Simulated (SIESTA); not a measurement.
# Energy of HfPbO$_{3}$ along an even scaling of the cell

System: HfPbO$_{3}$ (Pm-3m, 5 atoms in the cell).
Method: Kohn-Sham DFT of a periodic cell, PBEsol, PseudoDojo 0.4 standard, converted to PSML, no spin polarisation (SIESTA 5.4.2).

The 7 runs differ only in the geometry, by an even scaling of the cell at fixed fractional positions. The structure derives from a Materials Project entry.

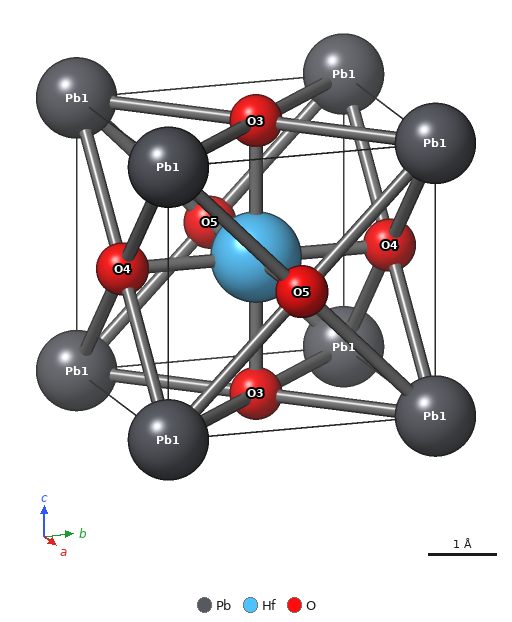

Figure 1. The structure of run 4 (ball-and-stick view of the cell of the calculation, seen slightly off an axis; atoms are numbered from 1 in the order of the input). An atom can appear more than once, as a periodic image.

### Input of run 4
```
SystemName                      HfPbO3
SystemLabel                     HfPbO3
NumberOfSpecies                 3
NumberOfAtoms                   5
%block ChemicalSpeciesLabel
  1  82 Pb
  2  72 Hf
  3   8 O
%endblock ChemicalSpeciesLabel

LatticeConstant                 1.0 Ang
%block LatticeVectors
     4.1554810000     0.0000000000     0.0000000000
     0.0000000000     4.1554810000     0.0000000000
     0.0000000000     0.0000000000     4.1554810000
%endblock LatticeVectors
AtomicCoordinatesFormat         Fractional
%block AtomicCoordinatesAndAtomicSpecies
     0.0000000000     0.0000000000     0.0000000000  1  Pb
     0.5000000000     0.5000000000     0.5000000000  2  Hf
     0.5000000000     0.5000000000     0.0000000000  3  O
     0.5000000000     0.0000000000     0.5000000000  3  O
     0.0000000000     0.5000000000     0.5000000000  3  O
%endblock AtomicCoordinatesAndAtomicSpecies

%block kgrid.MonkhorstPack
    5   0   0  0.0
    0   5   0  0.0
    0   0   5  0.0
%endblock kgrid.MonkhorstPack
XC.Functional                   GGA
XC.Authors                      PBEsol
PAO.BasisSize                   DZP
PAO.EnergyShift                 0.003 Ry
Mesh.Cutoff                     800 Ry
OccupationFunction              FD
ElectronicTemperature           0.05 eV
MaxSCFIterations                120
SCF.MustConverge                false
SCF.Mixer.Method                Pulay
SCF.Mixer.Weight                0.25
SCF.Mixer.History               8
SCF.DM.Tolerance                5.0e-05
SCF.H.Tolerance                 1.0e-03 eV
WriteForces                     true
Charge.Mulliken                 end
%block PAO.Basis
  Pb 4
  n=6 0 2
    6.155 0.000
  n=6 1 2
    8.826 0.000
  n=5 2 2
    4.164 0.000
  n=6 2 1
    8.826
  Hf 5
  n=5 0 2
    3.241 0.000
  n=6 0 2
    8.114 0.000
  n=5 1 2
    3.929 0.000
  n=6 1 1
    8.114
  n=5 2 2
    7.842 0.000
%endblock PAO.Basis
```

Command:
```bash
siesta HfPbO3.fdf > HfPbO3.out 2>&1
```

Run 3 differs from it as follows:
```diff
-     4.1554810000     0.0000000000     0.0000000000
-     0.0000000000     4.1554810000     0.0000000000
-     0.0000000000     0.0000000000     4.1554810000
+     4.1275910254     0.0000000000     0.0000000000
+     0.0000000000     4.1275910254     0.0000000000
+     0.0000000000     0.0000000000     4.1275910254
```

### Results, with one run withheld

| run | volume per atom (Å³) | free energy per atom, from the lowest run given (meV) | pressure (GPa) | gap on the mesh (eV) |
| --- | --- | --- | --- | --- |
| 1 | 13.490 | 10.61 | 8.09 | 3.07 |
| 2 | 13.777 | 0.00 | 3.79 | 2.98 |
| 3 | 14.064 | ? | ? | ? |
| 4 | 14.351 | 0.22 | −3.55 | 2.82 |
| 5 | 14.638 | 9.41 | −6.62 | 2.74 |
| 6 | 14.925 | 23.81 | −9.41 | 2.67 |
| 7 | 15.212 | 43.01 | −11.92 | 2.60 |

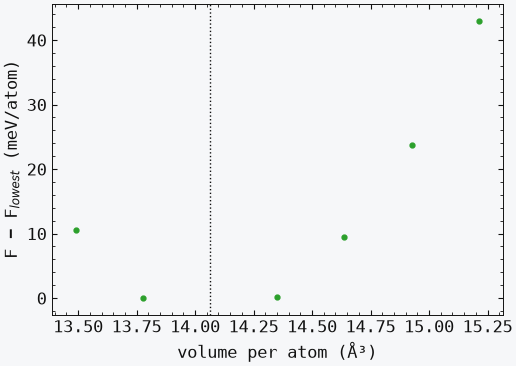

Figure 2. Free energy per atom of the runs given; the dotted line marks run 3.

Fit the runs given and predict run 3.

A cubic polynomial in V^(−2/3) (the Birch–Murnaghan form), fitted to the 6 runs given, misses them by at most 0.05 meV per atom. With x = V^(−2/3) − 0.16913 Å⁻², it reads F = 0.78666 − 3077.6 x + 5.9481e+05 x² + 9.6563e+05 x³ (meV per atom). At run 3 it gives −3.17 meV per atom, and the run itself gives −3.16. The slope of the fit gives a pressure −dF/dV of −0.11 GPa there, and the run prints −0.13 GPa. The fit has its minimum at 14.055 Å³ per atom, where V d²F/dV² gives 180 GPa: the bulk modulus at this level, since symmetry fixes the shape and the positions. The gap on the mesh goes, without turning, from 3.07 eV in run 1 to 2.60 eV in run 7; run 3 has 2.90 eV. These are gaps of this functional on this mesh, which can miss the band edges; they aren't the measured gap.

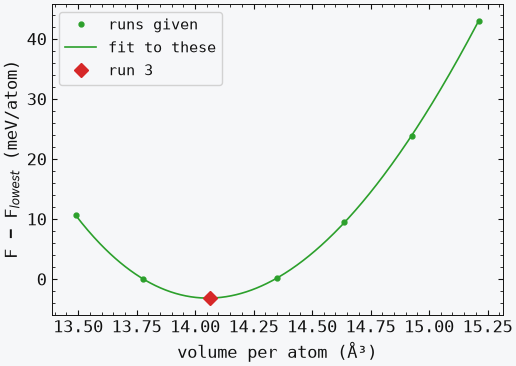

Figure 3. The fit and the withheld run.

### Some lines of the output (run 3)
```
[...]
outcell: Cell volume (Ang**3)        :     70.3218
stepf: Fermi-Dirac step function
siesta: Etot    =     -4785.581474
siesta: FreeEng =     -4785.581474
        iscf     Eharris(eV)        E_KS(eV)     FreeEng(eV)     dDmax    Ef(eV) dHmax(eV)
siesta: E_KS(eV) =            -4796.8316
siesta: E_KS - E_eggbox =     -4796.8316
siesta: Etot    =     -4796.831612
siesta: FreeEng =     -4796.831612
siesta:         Fermi =      -5.361642
siesta: Cell volume =         70.321800 Ang**3
    Orbital volume contribution        =           3.922452 eV
```

Notes: Points of doubt noted for this run: mulliken charges of long orbitals. Spin–orbit coupling is left out, which matters for Hf and Pb. With a small basis of atomic orbitals these values can differ much from converged plane-wave results.

Run times: 7 timed runs behind this (PBEsol single point; inputs of 5 atoms) took 96 s to 2.1 min of wall time each (median 1.7 min), on one thread of Arm Neoverse V2. The hosts were shared with other jobs, which can slow a run.
